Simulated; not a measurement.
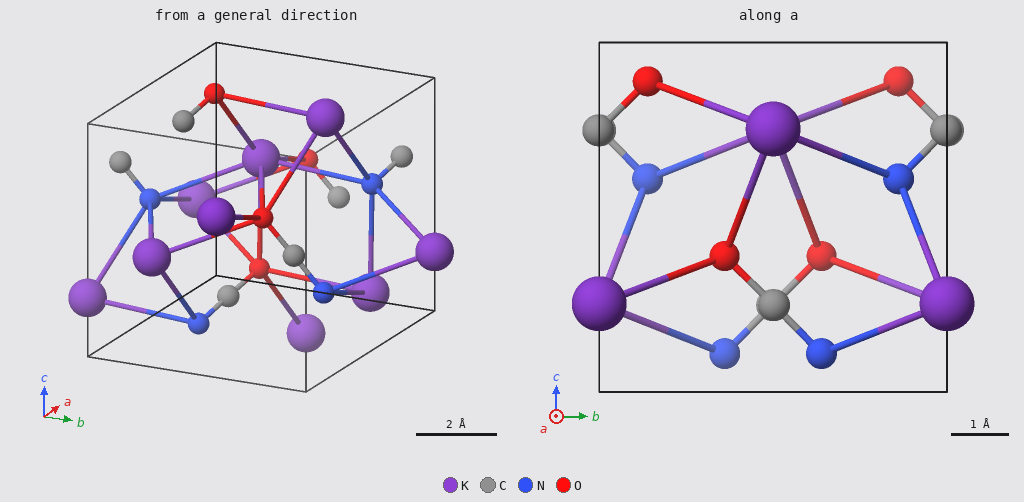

Structure drawing (ball-and-stick), viewed from a general direction and along the a axis. Lines trace the edges of the conventional unit cell.

Cell dimensions are a = 7.16 Å, b = 6.15 Å, c = 6.18 Å, α = 90.00°, β = 90.00°, γ = 90.00°.

A stick is drawn for C–N up to 1.71 Å, C–O up to 1.65 Å, K–N up to 3.56 Å, K–O up to 3.50 Å (cut-off distances).

Count the atoms and give the formula.

Answer. KCNO. The cell holds 4 K, 4 C, 4 N, 4 O, counting shared atoms by their share.

What kind of lattice is this?

Answer. Body-centred orthorhombic.

What is the Hermann-Mauguin symbol of the space group?

Answer. Ima2 (No. 46), with K on 4a, C on 4b, N on 4b and O on 4b.

What lies around O?

Answer. Each O has four K and one C (about 3.0 Å to K, 1.2 Å to C).

Describe the connectivity.

Answer. With all bonds counted the structure is a three-dimensional framework. Leaving out the bonds to K, what remains is separate CNO groups.

The structure comes from a structure listed in the Materials Project. Earlier steps of the study may have refined or changed the cell and positions. The program was used for an electronic-structure calculation on it.

Time and hardware: the PBE single point behind this (16 atoms in its input) needed 1.8 s on 4 threads (processor not recorded). The command was `dft run input.yaml --threads 4 --pin off --max-ram 5120MiB --backend cpu --events-out ev --progress --plain --runs-dir out`. The program was a development build.
